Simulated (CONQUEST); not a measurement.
## Y2BiO2: 6 runs along one coordinate

System: Y2BiO2 (I4/mmm, 10 atoms in the cell).
Method: Kohn-Sham DFT of a periodic cell, PBE, PseudoDojo NC PBE, no spin polarisation (CONQUEST 1.3).

The 6 runs differ only in the geometry, by an even scaling of the cell at fixed fractional positions. The structure derives from a Materials Project entry.

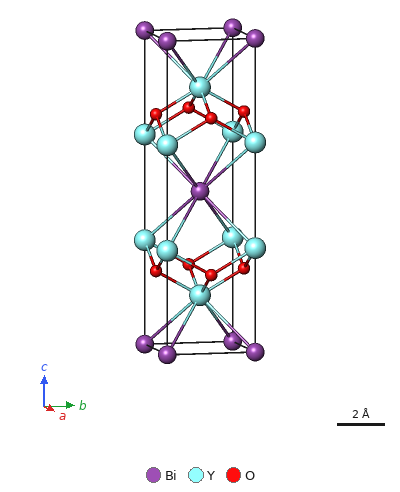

Figure 1. The structure of run 4 (ball-and-stick view of the cell of the calculation, seen slightly off an axis).

**Input of run 4**
```
IO.Title Y2BiO2
IO.Coordinates coords.dat
IO.FractionalAtomicCoords T
IO.Iprint 2
IO.Iprint_init 1
General.NumberOfSpecies 3
General.PseudopotentialType hamann
AtomMove.TypeOfRun static
AtomMove.FullStress T
Grid.PointsAlongX 48
Grid.PointsAlongY 48
Grid.PointsAlongZ 144
DM.SolutionMethod diagon
Diag.MPMesh T
Diag.GammaCentred T
Diag.MPMeshX 7
Diag.MPMeshY 7
Diag.MPMeshZ 2
Diag.kT 0.00183747
minE.SCTolerance 1e-6
SC.MaxIters 100
IO.AtomChargeOutput T
SC.KerkerPreCondition T
SC.KerkerFactor 0.3
SC.LinearMixingFactor 0.3
%block ChemicalSpeciesLabel
1 208.980 Bi
2 88.910 Y
3 16.000 O
%endblock
```

Command:
```bash
OMP_NUM_THREADS=1 Conquest
```

Lattice vectors (Å) and fractional positions of run 4:
```
   3.871219    0.000000    0.000000
   0.000000    3.871219    0.000000
   0.000000    0.000000   13.472618
Bi  0.000000  0.000000  0.000000
Bi  0.500000  0.500000  0.500000
Y   0.000000  0.000000  0.331579
Y   0.500000  0.500000  0.831579
Y   0.000000  0.000000  0.668421
Y   0.500000  0.500000  0.168421
O   0.000000  0.500000  0.750000
O   0.500000  0.000000  0.250000
O   0.000000  0.500000  0.250000
O   0.500000  0.000000  0.750000
```

Run 2 has the same physical settings and fractional positions; its lattice vectors (Å) are:
```
   3.818899    0.000000    0.000000
   0.000000    3.818899    0.000000
   0.000000    0.000000   13.290533
```

**Results, with one run withheld**

| run | volume per atom (Å³) | free energy per atom, from the lowest run given (meV) | pressure (GPa) |
| --- | --- | --- | --- |
| 1 | 18.979 | 55.50 | 10.66 |
| 2 | 19.383 | ? | ? |
| 3 | 19.787 | 15.75 | 5.25 |
| 4 | 20.191 | 5.29 | 3.06 |
| 5 | 20.594 | 0.10 | 1.07 |
| 6 | 20.998 | 0.00 | −1.06 |

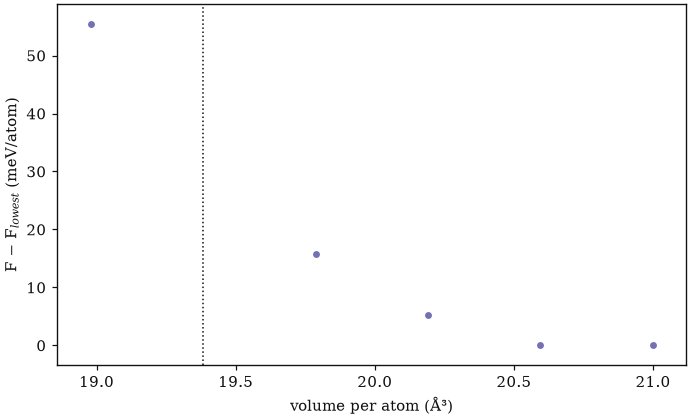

Figure 2. Free energy per atom of the runs given; the dotted line marks run 2.

Estimate the energy of run 2 from the others.

A cubic polynomial in V^(−2/3) (the Birch–Murnaghan form), fitted to the 5 runs given, misses them by at most 0.06 meV per atom. With x = V^(−2/3) − 0.13532 Å⁻², it reads F = 7.3613 + 5029 x + 8.012e+05 x² − 1.6943e+05 x³ (meV per atom). At run 2 it gives 32.33 meV per atom, and the run itself gives 32.24. The slope of the fit gives a pressure −dF/dV of 7.83 GPa there, and the run prints 7.98 GPa. The two needn't agree exactly: the fit is approximate, and the printed stress carries an error of its own. The fit has its minimum at 20.808 Å³ per atom, where V d²F/dV² gives 96 GPa. Cell shape and fractional positions are held, so this is the stiffness under even scaling; the relaxed bulk modulus wasn't computed.

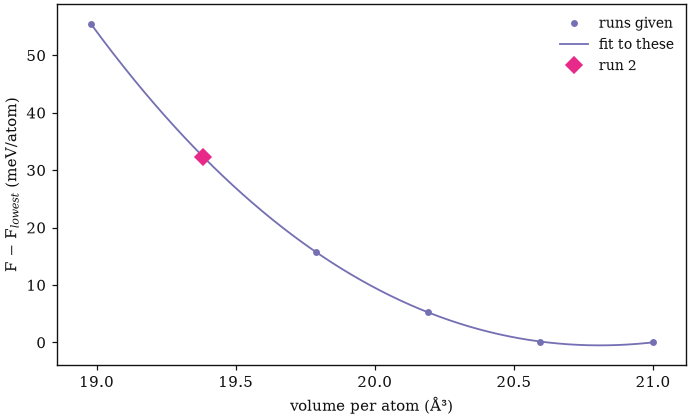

Figure 3. The fit and the withheld run.

**Some lines of the output (run 2)**
```
[...]
          DFT Total Energy                 :      -394.006355020794444 Ha
          Free Energy (E-TS)               :      -394.007165398077973 Ha
          DFT Total Energy                 :      -394.006356856768036 Ha
          Free Energy (E-TS)               :      -394.007165933605847 Ha
          DFT Total Energy                 :      -394.006357296791521 Ha
          Free Energy (E-TS)               :      -394.007165991717500 Ha
          DFT Total Energy                 :      -394.006357119092229 Ha
          Free Energy (E-TS)               :      -394.007165592060915 Ha
          DFT Total Energy                 :      -394.006356766947761 Ha
          Free Energy (E-TS)               :      -394.007165660133353 Ha
          DFT Total Energy                 :      -394.006356933360451 Ha
      | Free Energy as E-TS      =      -394.007165660133353 Ha
      |* DFT total energy        =      -394.006356933360451 Ha
    force: Average pressure:      7.97521766 GPa
```

Notes: Spin–orbit coupling is left out, which matters for Bi. With a small basis of atomic orbitals these values can differ much from converged plane-wave results.

Cost: 6 timed runs behind this (PBE equation of state) took 5.3 to 7.1 min of wall time each (median 6 min), on one thread of Intel Xeon Platinum 8488C (Sapphire Rapids). The hosts were shared with other jobs.
